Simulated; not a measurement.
A series of calculations on CdIn26P27 and related structures

Part 1: Relaxation

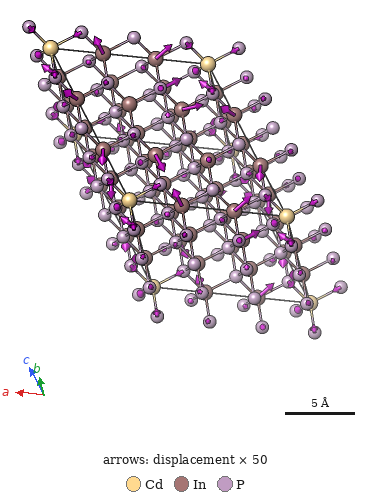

This is a relaxation of a defect cell of composition CdIn26P27 (cell charge −1). The starting structure is drawn; purple arrows show the displacements, magnified 50 times.

Style: ball-and-stick. Shown: the cell of the calculation, from a free direction.

Method: DFT, PBE, plane-wave PAW, default files, scalar-relativistic, frozen cores. Settings: plane-wave cutoff 420 eV; k-point mesh 3 × 3 × 3; occupations fermi dirac; smearing width 0.01 eV; no spin polarisation; potentials kind: paw, frozen_core: stored; atoms relaxed in a fixed cell; force threshold 0.02 eV/Å; at most 50 steps.

### What happened in the run?

After 2 accepted moves (3 points after the start) the energy has fallen by 69.7 meV per cell of the calculation. The largest force component goes from 0.27 to 0.004 eV/Å. 1 step only repeated the SCF at the same geometry. The largest moves, 0.033 Å, are those of In atoms. Largest moves by element: In 0.033 Å, P 0.015 Å. Cd stays in place. The lattice vectors keep their values. Among the contacts that change: In–P 2.541 → 2.514 Å, Cd–P 2.541 → 2.526 Å, In–P 2.541 → 2.547 Å. The run took 2.1 min on 4 threads of AMD EPYC 9R14 (Zen 4), on a shared host, peak memory 6.6 GiB.

Limits of the set-up: the cell is charged, on a uniform background, and energies carry no finite-size correction.

Part 2: Relaxation

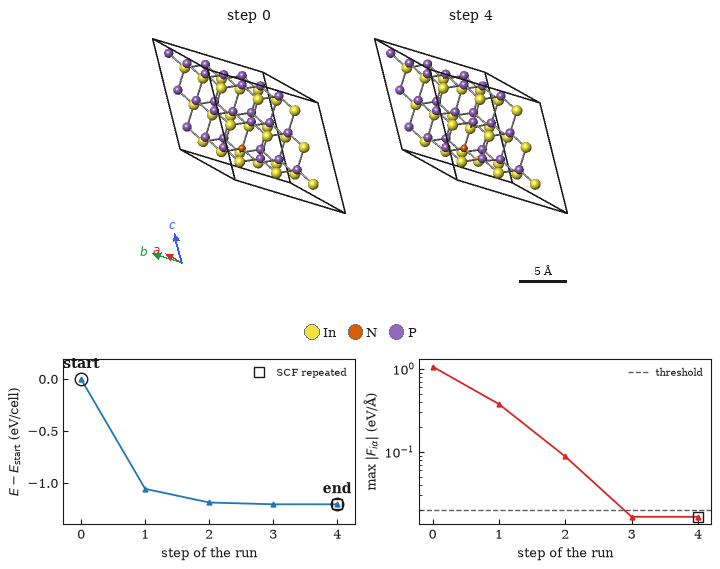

First and last geometry of a relaxation of a defect cell of composition In$_{27}$P$_{26}$N, with the history of the run. The picture is a ball-and-stick view of the cell of the calculation (origin shifted), seen from a free direction.

All numbers below come from DFT, PBE, plane-wave PAW, default files, scalar-relativistic, frozen cores. Set-up: plane-wave cutoff 420 eV; k-point mesh 3 × 3 × 3; occupations fermi dirac; smearing width 0.01 eV; no spin polarisation; potentials kind: paw, frozen_core: stored; atoms relaxed in a fixed cell; force threshold 0.02 eV/Å; at most 50 steps.

> Read the history and describe the run.

It converged. Over 3 accepted moves (4 points after the start) the energy falls by 1.203 eV per cell of the calculation. The largest force component goes from 1.1 to 0.016 eV/Å. 1 step only repeated the SCF at the same geometry. The largest moves, 0.28 Å, are those of In atoms. By element the largest moves are In 0.28 Å, P 0.06 Å. N stays in place. The lattice vectors keep their values. Near-neighbour distances that change, for instance: In–N 2.541 → 2.261 Å, In–P 2.541 → 2.591 Å, In–P 2.541 → 2.547 Å. Bond angles that change, for instance: In–P–In 109.5° → 115.8°, P–In–P 109.5° → 103.7°, N–In–P 109.5° → 114.8°. Cost: 6.6 min on 4 threads of Arm Neoverse V1 (shared host), peak memory 6.4 GiB.

Part 3: Defect

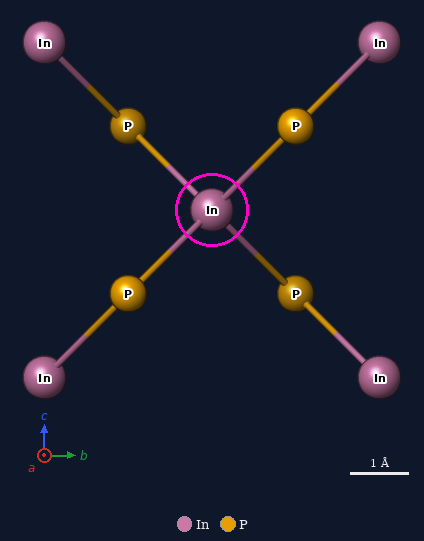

Perfect InP. A ball-and-stick model of the atoms within 4.6 Å of one point, in a slice 3.4 Å thick across the line of sight, seen along the a axis.

Method: DFT, PBE, plane-wave PAW, default files, scalar-relativistic, frozen cores. Set-up: plane-wave cutoff 420 eV; k-point mesh 3 × 3 × 3; occupations fermi dirac; smearing width 0.01 eV; no spin polarisation. A uniform background neutralises the charged cell. The axes drawn are those of the host's conventional cell.

An indium atom is replaced by tin at the ringed place, in charge state +1. The supercell has 54 sites, and the atoms are relaxed at the host's cell.

Q: Predict the relaxed surroundings of the defect.

A: In the host the In atom has 4 P at 2.54 Å; the Sn atom ends with 4 P at 2.53 Å. Of the host's atoms, an indium atom moves furthest from its site, by 0.03 Å. Relaxing the atoms from the host's sites lowers the energy by 0.07 eV.

The relaxed defect, seen from the same direction:

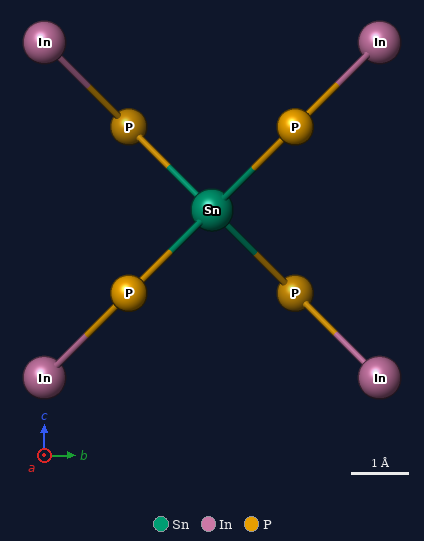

Limits of the set-up: the cell is charged, on a uniform background, and energies carry no finite-size correction.
